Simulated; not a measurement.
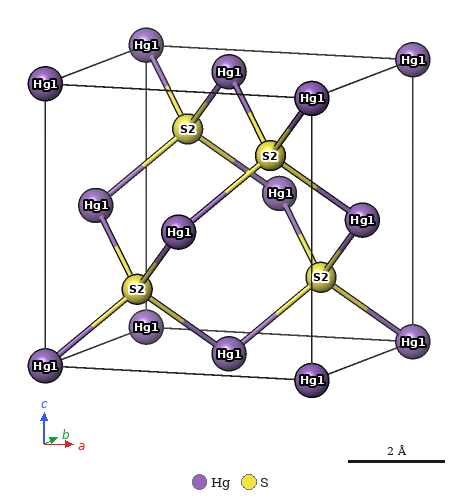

This is a symmetric starting cell of HgS (made from another compound by putting S in place of Te). A ball-and-stick model of the conventional cell (4 times the calculation's cell), seen slightly off an axis. Lengths and directions refer to the drawn axes.

Level of theory: DFT PBEsol, scalar-relativistic, plane waves, PAW. (plane-wave cutoff 420 eV; k-point mesh 12 × 12 × 12; occupations gaussian; smearing width 0.1 eV; no spin polarisation)

Change: All lengths are scaled by +0.5 % (volume +1.5 %), the atoms keeping their fractional coordinates. No relaxation follows. The starting cell wasn't computed here and needn't be at equilibrium, so the pressure needn't be due to the change alone.

### What is the effect?

Some distances before and after: Hg–S 2.587 → 2.600 Å. The space group stays F-43m (No. 216). The pressure is −3.3 GPa (not all of it need come from the change, since the unchanged cell can be under pressure at this level too). All forces vanish by symmetry.

Cost: the PBEsol single point behind this (2 atoms in its input) took 9.5 s (wall time) on one thread (processor not recorded). Command: `dft run input.yaml --threads 1 --pin off --max-ram 1331MiB --backend cpu --events-out ev --progress --plain --runs-dir out`. The program was a development build.
